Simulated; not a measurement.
Structure data:

```yaml
crystal:
  lattice:
    - [4.26782, 0.00000, 5.27156]
    - [-5.16092, 5.21212, 0.00534]
    - [-5.16092, -5.21212, 0.00534]
  atoms:
    - { symbol: Nb, position: [0.00000, 0.00000, 0.00000] }
    - { symbol: Hf, position: [0.99583, 0.49923, 0.49144] }
    - { symbol: Hf, position: [0.07352, 0.06503, 0.56143] }
    - { symbol: Hf, position: [0.08154, 0.56626, 0.05785] }
    - { symbol: Hf, position: [0.57821, 0.60841, 0.51427] }
    - { symbol: Hf, position: [0.57581, 0.10586, 0.01367] }
    - { symbol: Hf, position: [0.49716, 0.54338, 0.94897] }
    - { symbol: Hf, position: [0.50008, 0.04199, 0.45215] }
    - { symbol: O, position: [0.25075, 0.17957, 0.89991] }
    - { symbol: O, position: [0.26228, 0.68739, 0.39381] }
    - { symbol: O, position: [0.82337, 0.67877, 0.87484] }
    - { symbol: O, position: [0.81035, 0.16096, 0.36671] }
    - { symbol: O, position: [0.31457, 0.41739, 0.61620] }
    - { symbol: O, position: [0.30844, 0.91974, 0.11228] }
    - { symbol: O, position: [0.76459, 0.94734, 0.64148] }
    - { symbol: O, position: [0.76083, 0.43848, 0.12669] }
    - { symbol: O, position: [0.64653, 0.86244, 0.98099] }
    - { symbol: O, position: [0.63785, 0.35880, 0.48413] }
    - { symbol: O, position: [0.43633, 0.57529, 0.19639] }
    - { symbol: O, position: [0.43117, 0.07552, 0.69631] }
    - { symbol: O, position: [0.93256, 0.74794, 0.51646] }
    - { symbol: O, position: [0.94052, 0.23810, 0.01911] }
    - { symbol: O, position: [0.12977, 0.03253, 0.29702] }
    - { symbol: O, position: [0.14117, 0.53757, 0.80917] }
```

**Before looking at a picture, describe the arrangement of atoms.**

Formula: Hf$_{7}$NbO$_{16}$. All rotations and mirrors are lost; the group is P1. The cell has 24 atoms, namely 7 Hf, 1 Nb, 16 O. Every Nb atom has seven O at 1.92 to 2.31 Å as neighbours. About every Hf there are seven O at 2.04 to 2.36 Å. Not all metal-metal contacts are counted. The bonds build a three-dimensional framework.

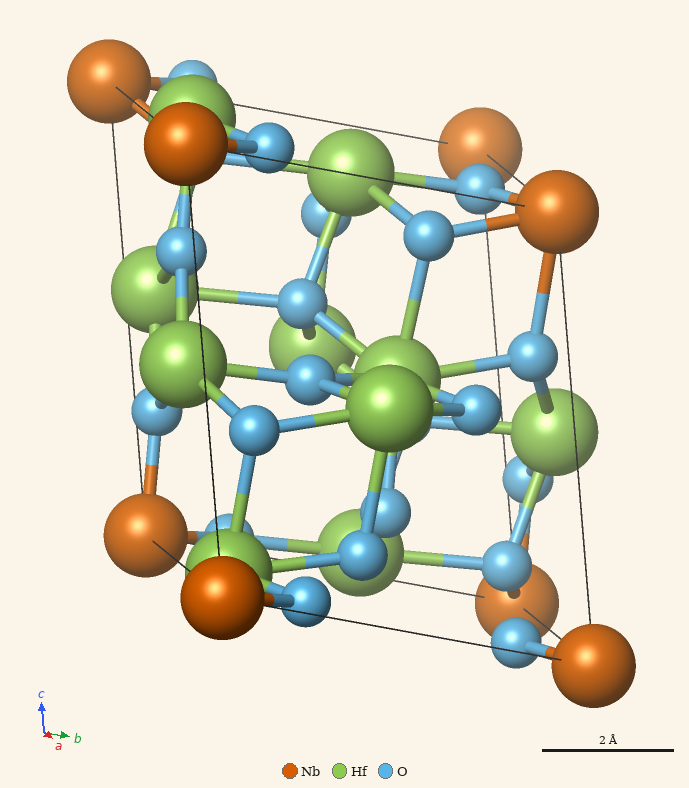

The figure gives a ball-and-stick picture of the atoms, viewed slightly off an axis. The outline marks the simulation cell.

The model was built from a structure listed in the Materials Project, repeated into a supercell with a point defect put in. The atoms were relaxed in a fixed cell with DFT PBE, scalar-relativistic, plane waves, PAW.

Time and hardware: the PBE relaxation behind this (24 atoms in its input) needed 47 s of wall time on 8 threads of Arm Neoverse V1, with a peak memory of 1.3 GiB. Launch command: `dft run input.yaml --threads 8 --pin off --max-ram 16384MiB --backend cpu --events-out ev --progress --plain --runs-dir out`. The host was shared with other jobs. The program was a development build.
